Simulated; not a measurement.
# W2Si: geometry relaxation (part 2 of 2)

The same run, continued: W2Si (I4/mcm, 6 atoms in the cell); DFT PBE, scalar-relativistic, plane waves, PAW, no spin polarisation; cutoff 420 eV, 10×10×10 k-mesh, Gaussian smearing of 0.1 eV. The structure was made by swapping elements on the sites of another compound; it need not be a known phase. It belongs to a series of runs on one base structure; here: Ta -> W on all its sites, cell and atoms relaxed.

Geometry of the input (Å; fractional positions):
```
-3.0207  3.0207  2.4792
3.0207  -3.0207  2.4792
3.0207  3.0207  -2.4792
W  0.6633  0.8367  0.5000
W  0.8367  0.3367  0.1734
W  0.3367  0.1633  0.5000
W  0.1633  0.6633  0.8266
Si 0.2500  0.2500  0.0000
Si 0.7500  0.7500  0.0000
```

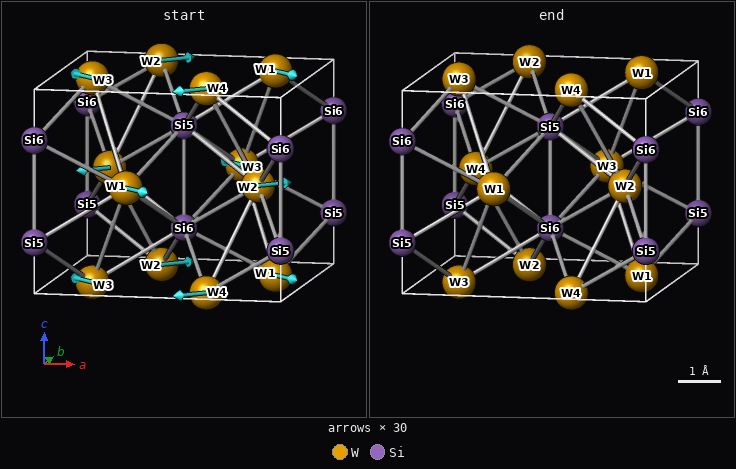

*Before (left) and after (right) the relaxation, at one scale (ball-and-stick view of the cell 2 times as large as that of the calculation, set on its symmetry axes, seen slightly off an axis). The teal arrows give the displacements (without the part carried along by the change of the cell), magnified 30 times.*

Over 3 geometry steps the energy falls by 95.1 meV per cell of the calculation. Largest force component: 0.33 eV/Å at the start, 0.0087 eV/Å at the end. The pressure goes from −7.11 to −0.02 GPa. The line search rejected the trial step at point 1 (counted from 0) and went back. The largest moves relative to the cell, 0.033 Å, are those of W1, W2, W3 and W4. Si stays in place. The drawn cell changes as follows: a = b 6.042 → 5.977 Å (−1.1 %), c 4.958 → 4.928 Å (−0.6 %); the volume changes by −2.7 %. Among the contacts that change: W1–W3 2.791 → 2.695 Å, Si5–Si6 2.479 → 2.464 Å, W1–Si5 2.578 → 2.563 Å. The space group stays I4/mcm (No. 140). A last SCF at the same geometry on a re-selected plane-wave basis shifts the energy by +0.9 meV per cell of the calculation. (Atoms are counted from 1 in the order of the input.)

```
basis re-selected at this cell: Δ(F+E_penalty+E_count) = +8.986e-4 eV, ΔP = -0.002 GPa vs the last step (what re-selecting the basis moved, of the pressure what is left beyond the Pulay correction that the steps carried, after the strain that the cell walked since its last selection, with what the two solves' SCF thresholds leave and, on support functions, any second-order correction that the steps lacked; it is no measure of the basis error at this ecutwfc). This SCF's stress stands 6.07e-2 GPa from its target on what of the cell is left free (relax.cell.stress_tol is 1.00e-1 GPa) and its largest allowed force component is 8.70e-3 eV/Å (relax.f_tol is 1.00e-2 eV/Å): within both
SCF converged after 8 iterations
Free energy (F): -42811.755862 eV
Harris-Foulkes:  -42811.755862 eV  (|F-HF|=1.46e-11)
Internal energy: -42811.739499 eV  (E = F + TS)
E sigma→0 (E₀):  -42811.747680 eV
Entropy (-TS):   -0.016364 eV (-2.727 meV/atom)
Fermi energy:    19.804181 eV
--- Per-component energies (eV) ---
  E_band       = -376.179443
  E_kinetic    = 1893.431155
  E_local      = -2924.822847  (includes V_loc(G=0)·N_el)
  E_nonlocal   = 52.716422
  E_hartree    = 1082.143149
  E_xc         = -1183.244687
  E_vxc        = -1055.561077  (∫ρ·V_xc dr)
  E_paw        = -35276.308583  (= ΣΔE_a)
  E_vpaw       = -506.229152  (= ΣTr[D̂ρ^β])
  E_aug_tail   = -0.000242  (compensation charges beyond the density's cutoff)
  E_ewald      = -6455.653865
  E_smearing   = -0.016364  (= −TS)
  E_closure    = 0.000000  (closes the sum)
  Σ components = -42811.755862   (vs F -42811.755862, Δ=0.00e0)
--- Forces (eV/Å), atoms counted from 1 ---
  atom   1  W      0.00869933    -0.00869933     0.00000000
  atom   2  W      0.00869933     0.00869933     0.00000000
  atom   3  W     -0.00869933     0.00869933     0.00000000
  atom   4  W     -0.00869933    -0.00869933     0.00000000
  atom   5  Si     0.00000000     0.00000000     0.00000000
  atom   6  Si     0.00000000     0.00000000     0.00000000
  max |Σ_I F_I| component: 3.12e-17 eV/Å
--- Stress (GPa, compression-positive) ---
       -0.000641       0.000000       0.000000
        0.000000      -0.000641       0.000000
        0.000000       0.000000      -0.060653
  P = ⅓ Tr σ = -0.0206 GPa (-0.206 kbar)
--- Band table (eV; the first three rows and the last of 102) ---
  k-point 0: bands = ["-54.2288", "-54.1903", "-54.1455", "-54.1455", "-18.6719", "-18.6719", "-18.6627", "-18.6037", "-18.6037", "-18.5958", "-18.5756", "-18.4873", "-18.4235", "-18.1582", "-18.0006", "-18.0006", "6.9411", "11.7123", "14.2187", "14.2972", "14.6976", "14.6976", "16.3196", "16.3512", "16.3512", "16.3522", "16.3522", "16.7993", "18.8975", "19.2596", "19.4681", "19.9297", "19.9297", "20.4283", "20.4283", "20.5402", "22.8928", "22.9224", "24.4661"]
  k-point 1: bands = ["-54.2274", "-54.1901", "-54.1470", "-54.1455", "-18.6968", "-18.6726", "-18.6420", "-18.6196", "-18.6039", "-18.5799", "-18.5687", "-18.4929", "-18.4045", "-18.1610", "-18.0138", "-18.0011", "7.0317", "11.7700", "13.8026", "13.9521", "14.9851", "15.1630", "16.0756", "16.2517", "16.2680", "16.3315", "16.4907", "16.8358", "18.9474", "19.0275", "19.4318", "19.6588", "19.7994", "20.4812", "20.8039", "20.8785", "22.9188", "23.1078", "24.2274"]
  k-point 2: bands = ["-54.2236", "-54.1894", "-54.1515", "-54.1455", "-18.7112", "-18.6710", "-18.6521", "-18.6330", "-18.6044", "-18.5554", "-18.5438", "-18.5060", "-18.3627", "-18.1694", "-18.0484", "-18.0025", "7.2881", "11.9329", "13.1529", "13.5916", "15.2429", "15.3809", "16.0267", "16.1865", "16.2531", "16.2729", "16.6176", "16.6856", "18.8552", "19.0609", "19.2750", "19.3225", "19.4603", "20.7796", "21.1814", "21.6239", "22.9936", "23.0719", "23.8525"]
  k-point 101: bands = ["-54.1831", "-54.1781", "-54.1744", "-54.1744", "-18.8310", "-18.7640", "-18.6589", "-18.5961", "-18.5961", "-18.4854", "-18.4367", "-18.3847", "-18.2347", "-18.2347", "-18.1251", "-18.1251", "9.1844", "11.8030", "12.7067", "12.7067", "13.5754", "15.3446", "15.3446", "15.6254", "16.6520", "17.2634", "17.5915", "17.6927", "17.8346", "17.8346", "18.6625", "18.7771", "19.4421", "19.4421", "21.4067", "21.9811", "22.3153", "22.3153", "22.5646"]
--- Relaxed structure (4 steps of the walk, 3 accepted, 1 SCFs on fresh bases) ---
  F+E_penalty+E_count = -42811.75586211 eV   max|allowed force component| = 8.699e-3 eV/Å   (the final SCF, on the basis selected at the relaxed cell)
  cell:  # Å, volume = 88.0072 Å³
    - [-2.9882786740554126, 2.9882786740554126, 2.4638601624387295]
    - [2.9882786740554126, -2.9882786740554126, 2.4638601624387295]
    - [2.9882786740554126, 2.9882786740554126, -2.4638601624387295]
  atoms:
    - { symbol: W, position: [0.6594110629442039, 0.840588937055796, 0.5] }
    - { symbol: W, position: [0.840588937055796, 0.3405889370557958, 0.18117787411159192] }
    - { symbol: W, position: [0.34058893705579596, 0.15941106294420404, 0.5] }
    - { symbol: W, position: [0.15941106294420404, 0.6594110629442042, 0.8188221258884082] }
    - { symbol: Si, position: [0.24999999999999997, 0.24999999999999997, -2.153509389251246e-19] }
    - { symbol: Si, position: [0.75, 0.75, -2.1535093892512465e-19] }
```

Trajectory as extended XYZ (Å, eV, eV/Å), 5 frames, from step=1 to step=5
```
6
Lattice="-3.0208 3.0208 2.4792 3.0208 -3.0208 2.4792 3.0208 3.0208 -2.4792" Properties=species:S:1:pos:R:3:forces:R:3 step=1 energy=-42811.66164 pressure_GPa=-7.11
W     2.0341    0.9867    2.4792    0.3347  -0.3347   0.0000
W    -0.9867    2.0341    2.4792    0.3347   0.3347   0.0000
W     0.9867    2.0341    0.0000   -0.3347   0.3347   0.0000
W     4.0074    0.9867    0.0000   -0.3347  -0.3347   0.0000
Si    0.0000    0.0000    1.2396    0.0000   0.0000   0.0000
Si    0.0000    0.0000    3.7188    0.0000   0.0000   0.0000
6
Lattice="-2.9208 2.9208 2.4487 2.9208 -2.9208 2.4487 2.9208 2.9208 -2.4487" Properties=species:S:1:pos:R:3:forces:R:3 step=2 energy=-42811.25648 pressure_GPa=18.38 accepted=F
W     2.0398    0.8810    2.4487   -1.2910   1.2910   0.0000
W    -0.8810    2.0398    2.4487   -1.2910  -1.2910   0.0000
W     0.8810    2.0398    0.0000    1.2910  -1.2910   0.0000
W     3.8018    0.8810    0.0000    1.2910   1.2910   0.0000
Si    0.0000    0.0000    1.2244    0.0000   0.0000   0.0000
Si    0.0000    0.0000    3.6731    0.0000   0.0000   0.0000
6
Lattice="-2.9952 2.9952 2.4673 2.9952 -2.9952 2.4673 2.9952 2.9952 -2.4673" Properties=species:S:1:pos:R:3:forces:R:3 step=3 energy=-42811.75074 pressure_GPa=-1.68
W     2.0341    0.9611    2.4673    0.1046  -0.1046   0.0000
W    -0.9611    2.0341    2.4673    0.1046   0.1046   0.0000
W     0.9611    2.0341    0.0000   -0.1046   0.1046   0.0000
W     3.9563    0.9611    0.0000   -0.1046  -0.1046   0.0000
Si    0.0000    0.0000    1.2337    0.0000   0.0000   0.0000
Si    0.0000    0.0000    3.7010    0.0000   0.0000   0.0000
6
Lattice="-2.9883 2.9883 2.4639 2.9883 -2.9883 2.4639 2.9883 2.9883 -2.4639" Properties=species:S:1:pos:R:3:forces:R:3 step=4 energy=-42811.75676 pressure_GPa=-0.02
W     2.0355    0.9527    2.4639    0.0087  -0.0087   0.0000
W    -0.9527    2.0355    2.4639    0.0087   0.0087   0.0000
W     0.9527    2.0355    0.0000   -0.0087   0.0087   0.0000
W     3.9410    0.9527    0.0000   -0.0087  -0.0087   0.0000
Si    0.0000    0.0000    1.2319    0.0000   0.0000   0.0000
Si    0.0000    0.0000    3.6958    0.0000   0.0000   0.0000
6
Lattice="-2.9883 2.9883 2.4639 2.9883 -2.9883 2.4639 2.9883 2.9883 -2.4639" Properties=species:S:1:pos:R:3:forces:R:3 step=5 energy=-42811.75586 pressure_GPa=-0.02
W     2.0355    0.9527    2.4639    0.0087  -0.0087   0.0000
W    -0.9527    2.0355    2.4639    0.0087   0.0087   0.0000
W     0.9527    2.0355    0.0000   -0.0087   0.0087   0.0000
W     3.9410    0.9527    0.0000   -0.0087  -0.0087   0.0000
Si    0.0000    0.0000    1.2319    0.0000   0.0000   0.0000
Si    0.0000    0.0000    3.6958    0.0000   0.0000   0.0000
```

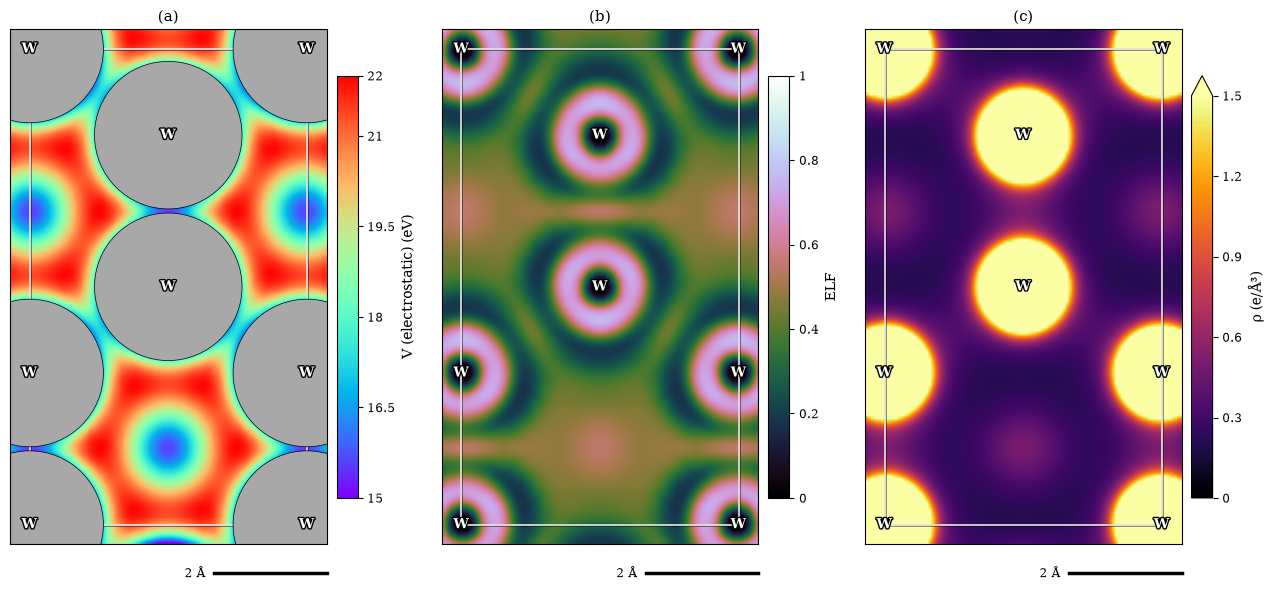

*(a) electrostatic potential energy of an electron; (b) electron localisation function; (c) valence electron density on the (110) plane of the conventional cell. Grey discs, where drawn, cover atomic cores.*

The section cuts through W sites. W–W (2.69 Å): the density is about 0.51 e/Å³ at the midpoint; the ELF is about 0.55 at the midpoint; no localised pair between them. W–W (2.90 Å): ρ is about 0.35 e/Å³ halfway; the ELF is about 0.45 at the midpoint; no localised pair between them. Away from the nuclei the density in this plane falls to 0.21 e/Å³ at its lowest. The strong features right at W lie inside the PAW spheres (semicore, d or f shells) and say nothing about bonding. Outside the cores the potential energy rises away from the atoms and is highest about 1.8 Å from the nearest atoms; outside the discs it spans about 6 eV, and its zero is arbitrary. The plotted fields are those of the smooth pseudo-waves, so they aren't physical inside the PAW spheres.

Results in brief

- outcome: converged
- space group (tolerance 0.01 Å): I4/mcm (140)
- electrons treated: 64
- free energy: −42811.7559 eV
- Fermi energy: 19.804 eV
- gap on the k-point mesh: none (metallic)
- pressure: −0.02 GPa
- final volume: 88.01 Å³
- largest force (length of the vector) at the end: 0.012 eV/Å
- final cell: a = 4.892 Å, b = 4.892 Å, c = 4.892 Å, α = 104.70°, β = 104.70°, γ = 119.51°
- wall time: 70 s
- peak memory: 0.62 GiB

Notes

Spin–orbit coupling is left out, which matters for W.

Hardware used: one thread of Intel Xeon Platinum 8488C (Sapphire Rapids). The host was shared with other jobs. The program was a development build.
